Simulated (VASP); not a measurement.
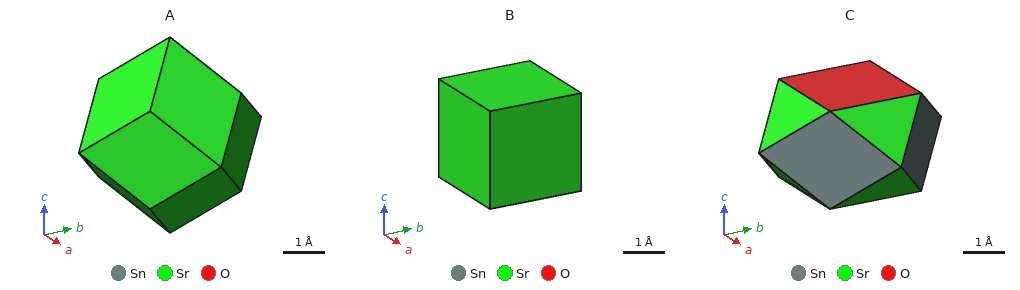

Computed Voronoi cells of the 3 sites of this structure, drawn to one scale and in one orientation; each face has the colour of the neighbour behind it.

Sr3SnO, space group Pm-3m (No. 221), a = 5.137 Å, b = 5.137 Å, c = 5.137 Å, α = 90.00°, β = 90.00°, γ = 90.00°

```csv
site,Wyckoff,x,y,z
Sn,1a,0.0000,0.0000,0.0000
Sr,3c,0.5000,0.5000,0.0000
O,1b,0.5000,0.5000,0.5000
```

Origin: the end point of a relaxation with VASP Kohn-Sham DFT of a periodic cell, BLYP with D3, VASP PAW PBE potentials, recommended in VASP.

> Which cell belongs to which site?

A is Sn (12 faces above 1 % of the solid angle, 33.9 Å³, facing only Sr); B is O (6 faces above 1 % of the solid angle, 16.9 Å³, facing only Sr); C is Sr (14 faces above 1 % of the solid angle, 28.2 Å³, facing Sr 33 %, O 33 %, Sn 33 %).

Run time: the BLYP+D3 cell relaxation behind this (5 atoms in its input) took 1.7 min of wall time on one MPI rank of Intel Xeon Platinum 8375C (Ice Lake). Launch command: `mpirun -np 1 vasp_std > vasp.out`. The host was shared with other jobs, which can slow a run.
